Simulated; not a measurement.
SrTiO3: single-point calculation (part 1 of 2)

SrTiO3 (slab, 25 atoms in the cell), computed with DFT PBEsol, scalar-relativistic, plane waves, PAW, no spin polarisation.

The structure derives from an entry of the Crystallography Open Database. It belongs to a series of runs on one base structure; here: repeats removed: -2. Figures and captions count atoms from 1; the log counts them from 0 in places.

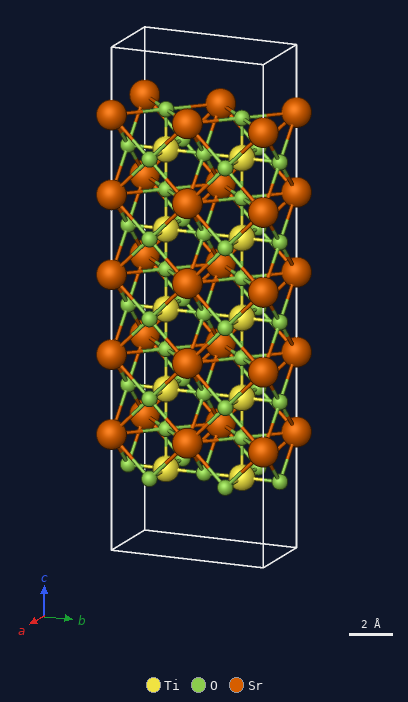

Fig. 1: The structure as given in the input (ball-and-stick view of the 1 × 2 repeat of the cell, with the vacuum cut short, seen slightly off an axis). An atom can appear more than once, as a periodic image.

### Key numbers

| quantity | value |
| --- | --- |
| outcome | converged |
| electrons treated | 200 |
| free energy | −38283.6559 eV |
| vacuum level above the Fermi level, top face | 1.47 eV |
| vacuum level above the Fermi level, bottom face | 4.30 eV |
| Fermi energy | 5.626 eV |
| gap on the k-point mesh | 0.99 eV |
| work function (upper face) | 1.47 eV |
| largest force (length of the vector) | 2.057 eV/Å |
| hardware | 2 threads of Intel Xeon (Sapphire Rapids), 32 GiB of memory available, shared host |
| wall time | 59 s (CPU time 1.9 min) |
| peak memory | 1.3 GiB |

### Remarks

Warnings of the run: the exchange-correlation potential is rough where the density is thin.

### The input
```yaml
crystal:
  lattice:
    - [3.8911201339, 0.0, 0.0]
    - [0.0, 3.8911201339, 0.0]
    - [0.0, 0.0, 32.5100406027]
  atoms:
    - { symbol: Ti, position: [0.5, 0.5, 0.2306979586] }
    - { symbol: O, position: [0.0, 0.5, 0.2306979586] }
    - { symbol: O, position: [0.5, 0.0, 0.2306979586] }
    - { symbol: Sr, position: [0.0, 0.0, 0.2905428567] }
    - { symbol: O, position: [0.5, 0.5, 0.2905428567] }
    - { symbol: Ti, position: [0.5, 0.5, 0.3503877548] }
    - { symbol: O, position: [0.0, 0.5, 0.3503877548] }
    - { symbol: O, position: [0.5, 0.0, 0.3503877548] }
    - { symbol: Sr, position: [0.0, 0.0, 0.4102326529] }
    - { symbol: O, position: [0.5, 0.5, 0.4102326529] }
    - { symbol: Ti, position: [0.5, 0.5, 0.470077551] }
    - { symbol: O, position: [0.0, 0.5, 0.470077551] }
    - { symbol: O, position: [0.5, 0.0, 0.470077551] }
    - { symbol: Sr, position: [0.0, 0.0, 0.529922449] }
    - { symbol: O, position: [0.5, 0.5, 0.529922449] }
    - { symbol: Ti, position: [0.5, 0.5, 0.5897673471] }
    - { symbol: O, position: [0.0, 0.5, 0.5897673471] }
    - { symbol: O, position: [0.5, 0.0, 0.5897673471] }
    - { symbol: Sr, position: [0.0, 0.0, 0.6496122452] }
    - { symbol: O, position: [0.5, 0.5, 0.6496122452] }
    - { symbol: Ti, position: [0.5, 0.5, 0.7094571433] }
    - { symbol: O, position: [0.0, 0.5, 0.7094571433] }
    - { symbol: O, position: [0.5, 0.0, 0.7094571433] }
    - { symbol: Sr, position: [0.0, 0.0, 0.7693020414] }
    - { symbol: O, position: [0.5, 0.5, 0.7693020414] }
basis:
  ecutwfc: 420
kpoints:
  mp_grid: { grid: [7, 7, 1] }
hamiltonian:
  xc: pbesol
scf:
  occupations: { method: gaussian, width: 0.05 }
output:
  forces: true
  stress: true
  eigenvalues: true
  write_density: true
  write_potential: true
  elf: true
  volumetric_format: npy
efield:
  axis: 3
  dipole_correction: true
  ramp_width: 0.04
```

Launch command:
```bash
dft run input.yaml --threads 2 --pin off --max-ram 5120MiB --backend cpu --events-out ev --progress --plain --runs-dir out
```

### What the program printed
```
Engine: dft, x86_64-unknown-linux-gnu
Pseudopotentials: kind: paw
Pseudopotential: Ti, paw, valence charge 12, recommended cutoff 420 eV (normal), Ti.paw
Pseudopotential: O, paw, valence charge 6, recommended cutoff 420 eV (normal), O.paw
Pseudopotential: Sr, paw, valence charge 10, recommended cutoff 420 eV (normal), Sr.paw
Functional definition: PBEsol
  exchange = pbesol_x
  correlation = pbesol_c
Crystal: 25 atoms, lattice volume = 492.229 Å³
Basis set: ecut = 420 eV, 9733 PW (Γ), exchange–correlation on 54×54×450 points (8 copies of the dense FFT grid, shifted against one another)
Bands: 125, of which v1, the nominal top of the filled ones, is band 100 counted from 1 (99 counted from 0)
Symmetry: 8 space group operations
Space group: P4mm (ITA 99), of the structure as read, at distance tolerance 7.9e-5 Å
k-points: 10 of 49
Non-local potential: Ti, projectors of the file, l = 0: 3, l = 1: 2, l = 2: 3, l = 3: 1
Non-local potential: O, projectors of the file, l = 0: 2, l = 1: 2, l = 2: 1
Non-local potential: Sr, projectors of the file, l = 0: 3, l = 1: 2, l = 2: 2
PAW form: soft (Blöchl's): semilocal exchange-correlation on the pseudo side does not see the compensation charge
PAW frozen core: Ti, regenerated for the run's functional, and the local potential with it (the file was generated under x = pbe(κ = 0.804, μ = 0.2195149727645171), c = pbe(β = 0.06672455060314922))
PAW frozen core: O, regenerated for the run's functional, and the local potential with it (the file was generated under x = pbe(κ = 0.804, μ = 0.2195149727645171), c = pbe(β = 0.06672455060314922))
PAW frozen core: Sr, regenerated for the run's functional, and the local potential with it (the file was generated under x = pbe(κ = 0.804, μ = 0.2195149727645171), c = pbe(β = 0.06672455060314922))
PAW one-centre angular grid: Ti, 590 points (default); XC on 64 Gauss nodes
PAW one-centre angular grid: O, 110 points (default); XC on 64 Gauss nodes
PAW one-centre angular grid: Sr, 110 points (default); XC on 64 Gauss nodes
Initial density: superposition of atomic densities (neutral atoms: chi_scale 0, normalization atom), corrected by the library's trained network
Initial wavefunctions: pseudopotential atomic-orbital guess
Functional: x = pbesol(κ = 0.804, μ = 0.12345679012345678), c = pbesol(β = 0.046)
SCF iter   1: F=—  HF=-38283.805423 eV  |F-HF|=—  |Δ(HF+E_count)|=         —  Δρ=1.28e-2  dr2=6.98e-1  ethr=1.77e-3  p=0.228 e·Å  D=8.38e-2 V/Å  ΔV_dip=-2.72 eV  dr2_dipole=4.12e-4  V_vac-E_F(+/−)=1.63/4.36 eV  ⟨swp⟩=10.2  Hψ=6822  notcnv=0  defer=14
efield: sawtooth ramp at fractional position 0.9800 (placed from the atoms, in the widest stretch of the axis that holds none; the zero of the levels goes with the place), width 0.0400; the density the first Hamiltonian is built on has a dipole p = 0.228 e·Å; the dipole correction subtracts the counter field D = 8.38e-2 V/Å, which shifts the + side's vacuum level by -2.72 eV against the − side's; the planar-averaged density in the ramp window peaks in size at 5.0e-5 e/Å³
preconditioner: auto → Resta (q_TF=auto, 2.348 Å⁻¹)  ε∞=4.0  [insulator: Δε(μ)=0.631 eV  Ē_g=11.751 eV  σ=0.050 eV  W_gap=1.00  n_scr=112 (ndim 8)  ℏωp=20.5 eV  f_vac=0.378  D(μ)=0.00/eV (n_scr^D=0)  ε∞_Penn≈4.0  vacuum switching on, ρ_ref=1.0e-2 e/Å³]
SCF iter   2: F=—  HF=-38283.702811 eV  |F-HF|=—  |Δ(HF+E_count)|=   1.03e-1  Δρ=7.00e-3  dr2=2.41e-1  ethr=3.49e-4  p=0.234 e·Å  D=8.60e-2 V/Å  ΔV_dip=-2.80 eV  dr2_dipole=1.35e-3  V_vac-E_F(+/−)=1.60/4.40 eV  ⟨swp⟩=3.0  Hψ=2418  notcnv=0  defer=187
SCF iter   3: F=—  HF=-38283.659047 eV  |F-HF|=—  |Δ(HF+E_count)|=   4.38e-2  Δρ=1.53e-3  dr2=1.19e-2  ethr=1.20e-4  p=0.232 e·Å  D=8.52e-2 V/Å  ΔV_dip=-2.77 eV  dr2_dipole=1.04e-4  V_vac-E_F(+/−)=1.58/4.35 eV  ⟨swp⟩=3.1  Hψ=1625  notcnv=0  defer=187
SCF iter   4: F=—  HF=-38283.657997 eV  |F-HF|=—  |Δ(HF+E_count)|=   1.05e-3  Δρ=7.64e-4  dr2=2.96e-3  ethr=5.96e-6  p=0.235 e·Å  D=8.64e-2 V/Å  ΔV_dip=-2.81 eV  dr2_dipole=5.17e-5  V_vac-E_F(+/−)=1.54/4.35 eV  ⟨swp⟩=2.3  Hψ=1966  notcnv=0  defer=182
SCF iter   5: F=—  HF=-38283.657866 eV  |F-HF|=—  |Δ(HF+E_count)|=   1.31e-4  Δρ=3.87e-4  dr2=6.86e-4  ethr=1.48e-6  p=0.235 e·Å  D=8.65e-2 V/Å  ΔV_dip=-2.81 eV  dr2_dipole=3.84e-6  V_vac-E_F(+/−)=1.51/4.32 eV  ⟨swp⟩=2.2  Hψ=1868  notcnv=0  defer=182
SCF iter   6: F=—  HF=-38283.657908 eV  |F-HF|=—  |Δ(HF+E_count)|=   4.26e-5  Δρ=1.04e-4  dr2=6.54e-5  ethr=3.43e-7  p=0.236 e·Å  D=8.67e-2 V/Å  ΔV_dip=-2.82 eV  dr2_dipole=7.24e-9  V_vac-E_F(+/−)=1.49/4.31 eV  ⟨swp⟩=2.3  Hψ=1603  notcnv=0  defer=182
SCF iter   7: F=—  HF=-38283.655942 eV  |F-HF|=—  |Δ(HF+E_count)|=   1.97e-3  Δρ=4.59e-5  dr2=1.38e-5  ethr=3.27e-8  p=0.236 e·Å  D=8.69e-2 V/Å  ΔV_dip=-2.82 eV  dr2_dipole=2.11e-8  V_vac-E_F(+/−)=1.48/4.30 eV  ⟨swp⟩=2.0  Hψ=2053  notcnv=0  defer=182
SCF iter   8: F=—  HF=-38283.655946 eV  |F-HF|=—  |Δ(HF+E_count)|=   4.53e-6  Δρ=2.72e-5  dr2=4.28e-6  ethr=6.89e-9  p=0.236 e·Å  D=8.69e-2 V/Å  ΔV_dip=-2.83 eV  dr2_dipole=1.57e-7  V_vac-E_F(+/−)=1.47/4.30 eV  ⟨swp⟩=2.2  Hψ=1743  notcnv=0  defer=182
SCF iter   9: F=—  HF=-38283.655947 eV  |F-HF|=—  |Δ(HF+E_count)|=   7.10e-7  Δρ=7.42e-6  dr2=4.09e-7  ethr=2.14e-9  p=0.237 e·Å  D=8.69e-2 V/Å  ΔV_dip=-2.83 eV  dr2_dipole=2.05e-8  V_vac-E_F(+/−)=1.47/4.30 eV  ⟨swp⟩=2.6  Hψ=1702  notcnv=0  defer=182
SCF iter  10: F=—  HF=-38283.655947 eV  |F-HF|=—  |Δ(HF+E_count)|=   1.40e-7  Δρ=4.40e-6  dr2=1.01e-7  ethr=5.00e-11  p=0.237 e·Å  D=8.70e-2 V/Å  ΔV_dip=-2.83 eV  dr2_dipole=1.58e-11  V_vac-E_F(+/−)=1.47/4.30 eV  ⟨swp⟩=25.4  Hψ=13775  notcnv=0
SCF iter  11: F=-38283.655947 eV  HF=-38283.655947 eV  |F-HF|=3.34e-8  |Δ(HF+E_count)|=   3.02e-8  Δρ=3.27e-6  dr2=5.20e-8  ethr=5.00e-11  p=0.237 e·Å  D=8.70e-2 V/Å  ΔV_dip=-2.83 eV  dr2_dipole=1.40e-11  V_vac-E_F(+/−)=1.47/4.30 eV  ⟨swp⟩=12.7  Hψ=9792  notcnv=0
SCF 1 converged in 11 iterations: F = -38283.655947 eV  dr2 = 5.20e-8
  greatest PAW one-centre occupation: 0.999 electrons in one spin orbital (limit 2), on the Ti atom at site 15 (counted from 0), in its partial waves of l = 0
```

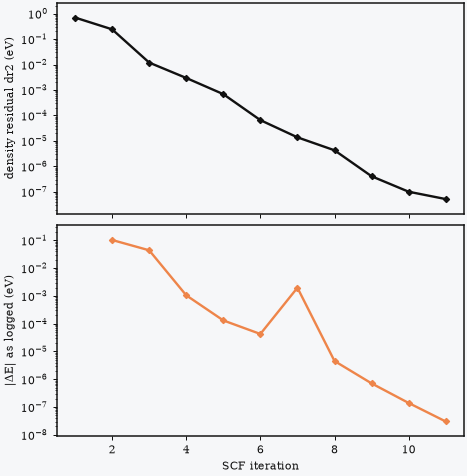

Fig. 2: Convergence of the self-consistent field: density residual dr2 and size of the energy change against the SCF iteration. The residual falls at every step.

```
WARN: The output density's exchange-correlation potential varies sharply where the density is thin. Do not read a vacuum level from v_tot or v_xc, or from such a field of the output density. On a cell that repeats whose density bears no net charge and no dipole along the vacuum's axis use v_es (v_loc + v_h of the components); under efield.dipole_correction with no amplitude use v_es + v_field, which holds any external_charges[].barrier, or the levels of the report's work_function block, which leave it out; under a non-zero efield.amplitude the vacuum is tilted and has no level; on a cell that repeats and bears such a dipole with no correction it is tilted too, and efield.dipole_correction with no amplitude gives each side of its ramp a level where efield: is served; in a cell that repeats whose density bears a net charge (total_charge, or a fill off its count) it is curved and has none; of a slab under crystal.periodic whose density bears no net charge use v_es, which has a level on each side, short of where the two are joined; of another it falls or rises all the way out and has none; of a slab beside external_charges read slab_vacuum_level instead, which it has where they leave it neutral. The grid or the basis barely resolves most such structure, and the values can differ between equally converged runs; as a rule a tighter scf.convergence.dr2_threshold does not remove it. Where the density itself ripples (under the LDA too) a higher basis.ecutwfc lessens it. The files hold the spikes' plane waves up to the density's cutoff. Files: v_tot_of_output_density and the like, and their columns of v_z.tsv (output.write_potential); v_xc_of_output_density and the like, and their columns of v_comp_z.tsv (output.write_potential_components). Measured: with its Gaussian average of σ = 0.25 Å subtracted twice, the exchange-correlation potential is over 0.1 eV at 339 of the grid points where the equally averaged density (valence and model cores) is under 1e-3 e/Å³, and 0.460 eV at the most among them, at an averaged density of 3.1e-7 e/Å³. The input density's (outcome.potential() and, of a run that writes arrays, v_tot and v_xc) is over 0.1 eV, so measured, at 65 points of its own thin density, 0.165 eV at the most. See output.write_potential in the manual, Limitations
SCF converged after 11 iterations
Free energy (F): -38283.655947 eV
Harris-Foulkes:  -38283.655947 eV  (|F-HF|=3.34e-8)
Internal energy: -38283.655947 eV  (E = F + TS)
E sigma→0 (E₀):  -38283.655947 eV
Fermi energy:    5.626124 eV
Dipole field:    D = 0.086977 V/Å  (p = 0.236597 e·Å, saw-weighted, corrected)
Work function:   Φ+ = 1.4709 eV   Φ− = 4.2984 eV
Levels:          The Fermi level and band energies are counted from a zero that moves with the ramp; work functions are not
--- Per-component energies (eV) ---
  E_band       = -2149.834683
  E_kinetic    = 5219.272033
  E_local      = -223035.994433  (includes V_loc(G=0)·N_el)
  E_nonlocal   = 1757.747618
  E_hartree    = 109158.870116
  E_xc         = -2450.588513
  E_vxc        = -2838.914645  (∫ρ·V_xc dr)
  E_paw        = -20605.070832  (= ΣΔE_a)
  E_vpaw       = -1573.110723  (= ΣTr[D̂ρ^β])
  E_aug_tail   = 0.037675  (compensation charges beyond the density's cutoff)
  E_efield     = 0.010289  (sawtooth field / dipole correction)
  E_vefield    = 3.404963  (∫n·V_field dr)
  E_ewald      = 91670.162123
  E_core_change = 1.897977  (= ΣΔE_core)
  E_smearing   = -0.000000  (= −TS)
  E_closure    = 0.000000  (closes the sum)
  Σ components = -38283.655947   (vs F -38283.655947, Δ=0.00e0)
--- Forces (eV/Å), atoms counted from 1 ---
  atom   1  Ti     0.00000000     0.00000000     2.05680407
  atom   2  O     -0.00000000    -0.00000000    -0.28042920
  atom   3  O     -0.00000000    -0.00000000    -0.28042920
  atom   4  Sr    -0.00000000     0.00000000    -0.72612302
  atom   5  O     -0.00000000     0.00000000    -0.85143464
  atom   6  Ti     0.00000000     0.00000000     0.06359257
  atom   7  O      0.00000000    -0.00000000     0.05331313
  atom   8  O      0.00000000    -0.00000000     0.05331313
  atom   9  Sr    -0.00000000    -0.00000000    -0.03232045
  atom  10  O     -0.00000000     0.00000000    -0.06111315
  atom  11  Ti     0.00000000     0.00000000     0.00262479
  atom  12  O      0.00000000     0.00000000     0.00469058
  atom  13  O      0.00000000     0.00000000     0.00469058
  atom  14  Sr    -0.00000000    -0.00000000    -0.00666184
  atom  15  O     -0.00000000    -0.00000000    -0.01168227
  atom  16  Ti     0.00000000     0.00000000     0.01021378
  atom  17  O      0.00000000     0.00000000     0.00645074
  atom  18  O      0.00000000    -0.00000000     0.00645074
  atom  19  Sr    -0.00000000     0.00000000    -0.08380149
  atom  20  O     -0.00000000    -0.00000000    -0.13394402
  atom  21  Ti     0.00000000     0.00000000     0.76156925
  atom  22  O      0.00000000    -0.00000000     0.06319163
  atom  23  O      0.00000000     0.00000000     0.06319163
  atom  24  Sr    -0.00000000     0.00000000    -1.53392139
  atom  25  O      0.00000000    -0.00000000     0.85183132
  max |Σ_I F_I| component: 6.73e-5 eV/Å
--- Stress (GPa, compression-positive) ---
       -2.032895       0.000000       0.000000
        0.000000      -2.032895       0.000000
        0.000000       0.000000      -1.256368
  P = ⅓ Tr σ = -1.7741 GPa (-17.741 kbar)
--- Band table (eV; the first three rows and the last of 10) ---
```
